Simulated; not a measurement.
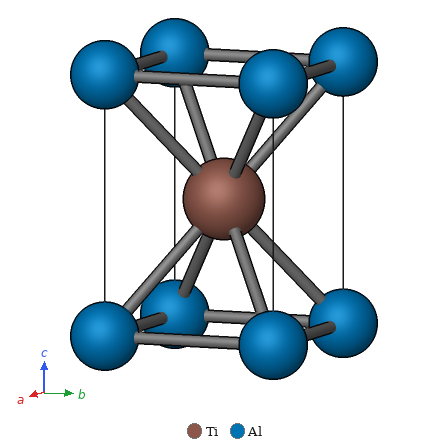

System: TiAl, space group P4/mmm (No. 123). The picture shows the cell.

Structure:
```yaml
crystal:
  lattice:
    - [2.79464, 0.00000, 0.00000]
    - [0.00000, 2.79464, 0.00000]
    - [0.00000, 0.00000, 4.04114]
  atoms:
    - { symbol: Ti, position: [0.50000, 0.50000, 0.50000] }
    - { symbol: Al, position: [0.00000, 0.00000, 0.00000] }
```

Calculation: energy, stress and cell of a relaxed crystal along a series of strains, atoms and what the cell freedom names relaxed within the symmetry; stress is positive in compression; plane waves with PAW datasets, Γ-centred k mesh; energies extrapolated to zero smearing. Level: PBEsol, no spin polarisation.

```csv
setting,value
wave cutoff,420 eV
k mesh,16×16×10
occupations,Gaussian
smearing width,0.1 eV
strain kind,stretch along c with a and b held
cell freedom,"cell held, only c stretched"
```

The stress yy equals the stress xx.

What does the calculation give for the energy change, stress zz, c/a and stress xx against strain? The strain takes the values −4.5, −3.0, −1.5, 0.0, 1.5, 3.0, 4.5 %.

The energy rises on both sides of the starting structure, which is therefore the lowest of these points. The energy change is 16.87 meV/atom at strain −4.5 % and 17.83 meV/atom at 4.5 %; the lowest computed point is at strain 0.0 % (0.00 meV/atom), in a single well. The stress zz falls from 7.94 GPa at strain −4.5 % to −7.72 GPa at 4.5 %, and changes sign near −0.1 %. The c/a rises from 1.3810 at strain −4.5 % to 1.5111 at 4.5 %.

| strain (%) | energy change (meV/atom) | stress zz (GPa) | c/a | stress xx (GPa) |
| --- | --- | --- | --- | --- |
| −4.5 | 16.87 | 7.94 | 1.3810 | 4.85 |
| −3.0 | 7.23 | 5.19 | 1.4026 | 3.08 |
| −1.5 | 1.60 | 2.52 | 1.4243 | 1.47 |
| 0.0 | 0.00 | −0.22 | 1.4460 | 0.05 |
| 1.5 | 2.33 | −2.79 | 1.4677 | −1.27 |
| 3.0 | 8.22 | −5.25 | 1.4894 | −2.46 |
| 4.5 | 17.83 | −7.72 | 1.5111 | −3.47 |

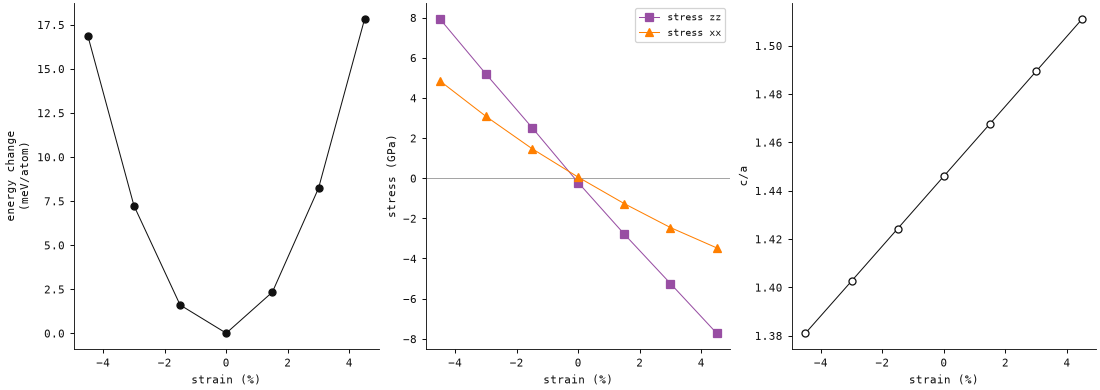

Limits of the calculation: given cell holds a small stress on this mesh.

Cost: 7 timed runs behind this (PBEsol single point; inputs of 2 atoms) took 7.5 to 10 s of wall time each (median 7.8 s), on one thread (processor not recorded). The program was a development build.
